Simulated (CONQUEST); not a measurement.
**Energy of RbCl along an even scaling of the cell**

System: RbCl (Fm-3m, 4 atoms in the cell).
Method: Kohn-Sham DFT of a periodic cell, WC, PseudoDojo NC PBEsol, no spin polarisation (CONQUEST 1.3).

The 7 runs differ only in the geometry, by an even scaling of the cell at fixed fractional positions. The structure derives from an entry of the Crystallography Open Database.

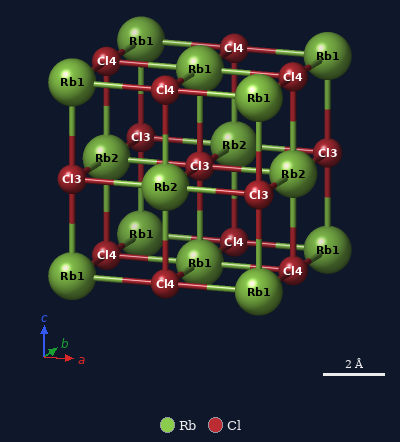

Figure 1. The structure of run 4 (ball-and-stick view of the cell 2 times as large as that of the calculation, set on its symmetry axes, seen slightly off an axis; atoms are numbered from 1 in the order of the input).

### Input of run 4
```
IO.Title RbCl
IO.Coordinates coords.dat
IO.FractionalAtomicCoords T
IO.Iprint 2
IO.Iprint_init 1
General.NumberOfSpecies 2
General.PseudopotentialType hamann
General.FunctionalType 104
General.DifferentFunctional T
AtomMove.TypeOfRun static
AtomMove.FullStress T
Grid.PointsAlongX 36
Grid.PointsAlongY 36
Grid.PointsAlongZ 60
DM.SolutionMethod diagon
Diag.MPMesh T
Diag.GammaCentred T
Diag.MPMeshX 5
Diag.MPMeshY 5
Diag.MPMeshZ 4
Diag.kT 0.00183747
minE.SCTolerance 1e-6
SC.MaxIters 100
IO.AtomChargeOutput T
%block ChemicalSpeciesLabel
1 85.470 Rb
2 35.450 Cl
%endblock
```

Command:
```bash
Conquest
```

Lattice vectors (Å) and fractional positions of run 4:
```
   4.630135    0.000000    0.000000
   0.000000    4.630135    0.000000
   0.000000    0.000000    6.548000
Rb  0.000000  0.000000  0.000000
Rb  0.500000  0.500000  0.500000
Cl  0.000000  0.000000  0.500000
Cl  0.500000  0.500000  0.000000
```

Run 3 has the same physical settings and fractional positions; its lattice vectors (Å) are:
```
   4.599060    0.000000    0.000000
   0.000000    4.599060    0.000000
   0.000000    0.000000    6.504052
```

### Results, with one run withheld

```csv
run,volume per atom (Å³),"free energy per atom, from the lowest run given (meV)",pressure (GPa),gap on the mesh (eV)
1,32.989,10.46,1.51,5.05
2,33.690,4.95,1.00,4.98
3,34.392,?,?,?
4,35.094,0.00,0.07,4.86
5,35.796,0.73,−0.43,4.79
6,36.498,3.30,−0.73,4.73
7,37.200,7.19,−1.00,4.67
```

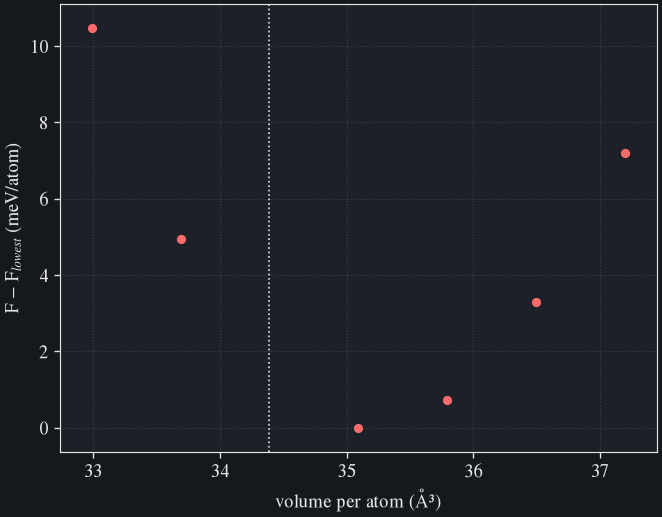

Figure 2. Free energy per atom of the runs given; the dotted line marks run 3.

Estimate the energy of run 3 from the others.

A cubic polynomial in V^(−2/3) (the Birch–Murnaghan form), fitted to the 6 runs given, misses them by at most 0.14 meV per atom. With x = V^(−2/3) − 0.09318 Å⁻², it reads F = 0.099285 + 119.8 x + 6.2423e+05 x² − 4.0382e+06 x³ (meV per atom). At run 3 it gives 1.44 meV per atom, and the run itself gives 1.51. The slope of the fit gives a pressure −dF/dV of 0.53 GPa there, and the run prints 0.56 GPa. The fit has its minimum at 35.212 Å³ per atom, where V d²F/dV² gives 21.9 GPa: the bulk modulus at this level, since symmetry fixes the shape and the positions. The gap on the mesh goes, without turning, from 5.05 eV in run 1 to 4.67 eV in run 7; run 3 has 4.92 eV. These are gaps of this functional on this mesh, which can miss the band edges; they aren't the measured gap.

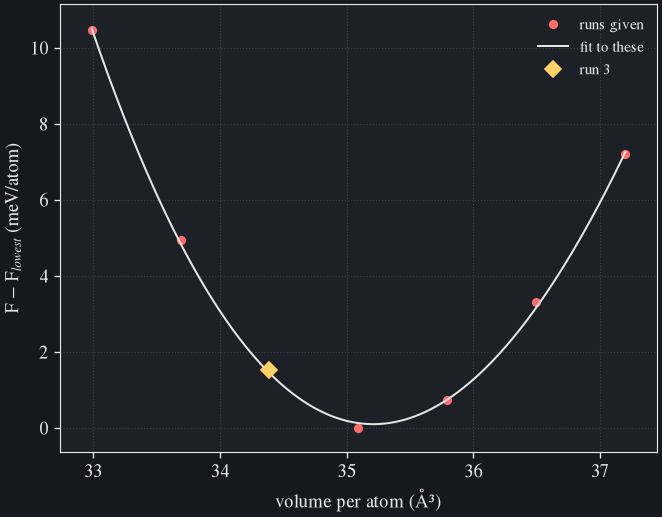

Figure 3. The fit and the withheld run.

### Some lines of the output (run 3)
```
[...]
      Using Fermi-Dirac smearing
          DFT Total Energy                 :       -87.128805488233013 Ha
          DFT Total Energy                 :       -87.152613906403843 Ha
          DFT Total Energy                 :       -87.152741011791278 Ha
          DFT Total Energy                 :       -87.152831429749597 Ha
          DFT Total Energy                 :       -87.152831728350435 Ha
          DFT Total Energy                 :       -87.152833359599413 Ha
          DFT Total Energy                 :       -87.152833435559501 Ha
          DFT Total Energy                 :       -87.152833444934444 Ha
      |* DFT total energy        =       -87.152833444934444 Ha
    force: Average pressure:      0.55736032 GPa
```

Notes: Also noted for this run: read_and_write: Functional in input file differs to pseudopotential but proceeding: 104 -116133. Points of doubt noted for this run: potential of other functional; small atomic basis. With a small basis of atomic orbitals these values can differ much from converged plane-wave results.

Cost: 7 timed runs behind this (WC equation of state) took 24 to 31 s of wall time each (median 27 s), on one thread of Intel Xeon 6975P-C (Granite Rapids). The hosts were shared, so the times are rough.
